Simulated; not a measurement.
A series of calculations on HfSi2

**1. Relaxation**

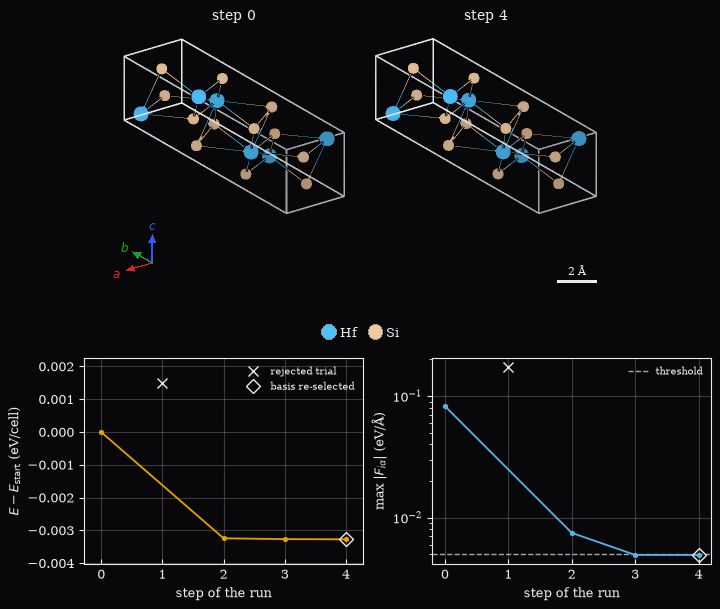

First and last geometry of a relaxation of solid HfSi$_{2}$ (set up in Cmcm), with the history of the run. Style: ball-and-stick. Shown: the conventional cell (2 times the calculation's cell), from a free direction. Lengths and directions refer to the drawn axes.

Method: DFT PBE, scalar-relativistic, plane waves, PAW. Settings: plane-wave cutoff 420 eV; k-point mesh 10 × 10 × 10; occupations gaussian; smearing width 0.1 eV; no spin polarisation; cell and atoms relaxed; force threshold 0.005 eV/Å; at most 80 steps.

### Did the run converge, and what did it change?

It converged. After 2 accepted moves (4 points after the start) the energy has fallen by 3.3 meV per cell of the calculation. Largest force component: 0.083 eV/Å at the start, 0.0049 eV/Å at the end. Pressure: −0.16 GPa at the start and −0.02 GPa at the end. The line search rejected the trial step at point 1 of the run, counted from 0. At 1 point the geometry stayed and the basis and grid were re-selected for the new cell (energy shift of less than 0.05 meV per cell of the calculation at most each time). The largest moves relative to the cell, 0.009 Å, are those of Hf atoms. By element the largest moves are Hf 0.009 Å, Si 0.005 Å. The drawn cell changes at constant volume: a 3.706 → 3.683 Å (−0.6 %), b 14.539 → 14.592 Å (+0.4 %), c 3.651 → 3.660 Å (+0.2 %). Some distances before and after: Hf–Si 2.807 → 2.797 Å. The space group stays Cmcm (No. 63).

```
step  E − E(0), meV/atom  largest force component, eV/Å  pressure, GPa  volume, Å³/atom                      note
   0                0.00                         0.0826          -0.16           16.392                          
   1                0.25                         0.1727           0.08           16.393                  rejected
   2               -0.54                         0.0075          -0.07           16.393                          
   3               -0.54                         0.0049          -0.02           16.388                          
   4               -0.55                         0.0049          -0.02           16.388  same geometry, new basis
```

**2. Relaxation**

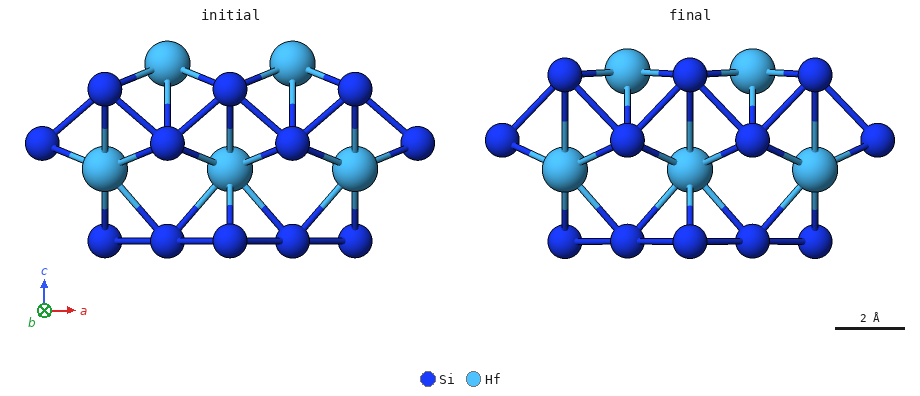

The structure of a slab of composition HfSi2 (cut from the Cmcm phase) before (left) and after (right) a relaxation, at one scale.

A ball-and-stick model of the atoms within 5.8 Å of the atom that moves most (axes of the 2 × 2 repeat of the cell, outlined in the plane, without the vacuum), seen along the b axis.

Case: (0 1 0) slab, atoms relaxed. The slab is the (0 1 0) face of HfSi2.

These are results of an electronic-structure code, DFT PBE, scalar-relativistic, plane waves, PAW, not measurements.

The input:
```yaml
crystal:
  lattice:
    - [3.6597919922, 0.0, 0.0]
    - [0.0, 3.6825349252, 0.0]
    - [0.0, 0.0, 27.487025155]
  atoms:
    - { symbol: Si, position: [0.25, 0.5, 0.2728560096] }
    - { symbol: Si, position: [0.75, 0.0, 0.273155238] }
    - { symbol: Hf, position: [0.75, 0.5, 0.349735912] }
    - { symbol: Si, position: [0.25, 0.0, 0.3769073802] }
    - { symbol: Si, position: [0.75, 0.0, 0.4345381948] }
    - { symbol: Hf, position: [0.25, 0.5, 0.461709663] }
    - { symbol: Si, position: [0.25, 0.0, 0.538290337] }
    - { symbol: Si, position: [0.75, 0.5, 0.5385895654] }
    - { symbol: Hf, position: [0.75, 0.0, 0.6151702393] }
    - { symbol: Si, position: [0.25, 0.5, 0.6423417075] }
    - { symbol: Si, position: [0.75, 0.5, 0.6999725222] }
    - { symbol: Hf, position: [0.25, 0.0, 0.7271439904] }
basis:
  ecutwfc: 420
kpoints:
  mp_grid: { grid: [10, 10, 1] }
hamiltonian:
  xc: pbe
scf:
  occupations: { method: gaussian, width: 0.1 }
output:
  forces: true
  eigenvalues: true
  write_density: true
  write_potential: true
  elf: true
  volumetric_format: npy
relax:
  adjacent_minimum: "off"
  f_tol: 0.02
  max_steps: 60
efield:
  axis: 3
  dipole_correction: true
  ramp_width: 0.04
```

Run as
```bash
dft run input.yaml --threads 1 --pin off --max-ram 2560MiB --backend cpu --events-out ev --progress --plain --runs-dir out
```

Question: Describe what moved and what it gained.

Answer: After 8 geometry steps the energy has fallen by 0.356 eV per cell of the calculation. The largest force component goes from 1.3 to 0.0032 eV/Å. The largest move relative to the layer's centre is that of Si11, 0.42 Å along the normal (+c). By element the largest moves are Si 0.42 Å, Hf 0.23 Å. The lattice vectors keep their values. Among the contacts that change: Hf9–Si11 2.970 → 3.325 Å, Si10–Hf12 2.970 → 2.727 Å, Si10–Si11 2.420 → 2.646 Å, Hf9–Hf12 3.581 → 3.404 Å. Among the angles between lasting bonds that change: Si11–Hf12–Si11 147.9° → 175.5°, Si10–Hf12–Si11 101.9° → 116.7°, Si10–Hf12–Si10 76.6° → 84.9°. The run took 13 min on 1 thread of Intel(R) Xeon(R) 6975P-C (Granite Rapids) (shared host), peak memory 1.1 GiB.

**3. A change**

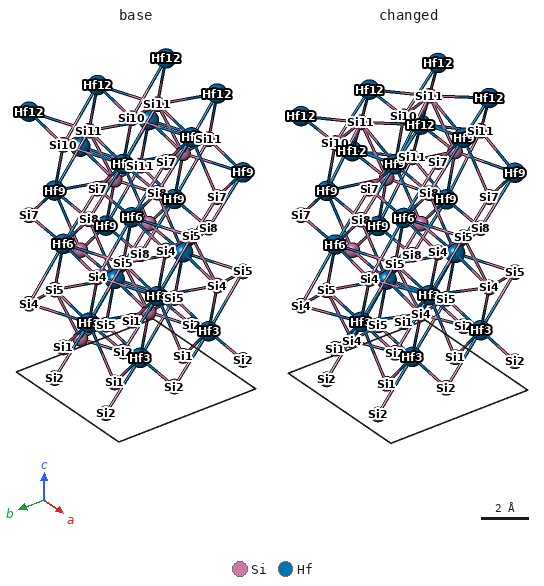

Left: a (0 1 0) slab of HfSi2 as cut from the relaxed bulk. Right: the same structure after one change, at the same scale. Style: ball-and-stick. Shown: the 2 × 2 repeat of the cell, outlined in the plane, without the vacuum, from a free direction.

The calculation used DFT PBE, scalar-relativistic, plane waves, PAW. Set-up: plane-wave cutoff 420 eV; occupations gaussian; smearing width 0.1 eV; no spin polarisation. The k-mesh is chosen for each cell (10×10×5, 10×10×1).

The atoms of the slab are relaxed at the bulk's in-plane cell.

Q: What does the change do?

A: The surface energy (mean of the two faces) falls from 2.18 to 1.97 J/m². The top spacing, between the Hf and Si planes, goes from 0.75 to 0.10 Å (−86.4 %), the bottom one (Si2 to Hf) from 2.11 to 2.22 Å (+5.4 %). The lattice vectors keep their values. The atom that moves furthest relative to the layer's centre is Si11 (0.42 Å along the normal (+c)). Largest moves by element: Si 0.42 Å, Hf 0.23 Å. Near-neighbour distances before and after: Hf–Si 2.970 → 2.727 to 3.325 Å, Si–Si 2.420 → 2.460 to 2.646 Å, Hf–Si 2.701 → 2.598 to 2.734 Å, Hf–Si 2.796 → 2.781 to 2.884 Å.
